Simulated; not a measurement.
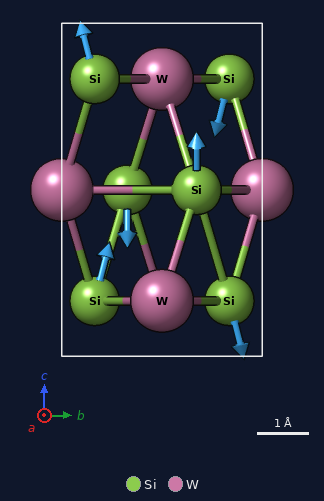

One vibrational mode of crystalline Si$_{2}$W at the zone centre. The blue arrows are the displacements of the atoms (eigenvector over the root of the mass), of arbitrary overall length and sign. A ball-and-stick model of the cell of the calculation, seen along the a axis.

Method: DFT PBE, scalar-relativistic, plane waves, PAW. Set-up: plane-wave cutoff 420 eV; k-point mesh 12 × 12 × 6; occupations gaussian; smearing width 0.1 eV; no spin polarisation.

Frequencies are those without the non-analytic (LO–TO) term.

Give the symmetry, activity and frequency of this mode.

Answer. This is the B₁ mode at 45.5 meV, optical level 13 of 16, counted from below, silent by symmetry (neither infrared- nor Raman-active). Atoms of one kind move against one another, with no net shift of any sublattice; it stretches short Si–Si bonds (2.57 Å); the kinetic energy is shared as Si 99 %, W 1 %.

The PBE phonon run behind this took 17 min on one thread of AMD EPYC 9R45 (Zen 5), with a peak memory of 2.4 GiB. Launch command: `dft run input.yaml --threads 1 --pin off --max-ram 2560MiB --backend cpu --events-out ev --progress --plain --runs-dir out`. The host was shared, and the program was a development build.
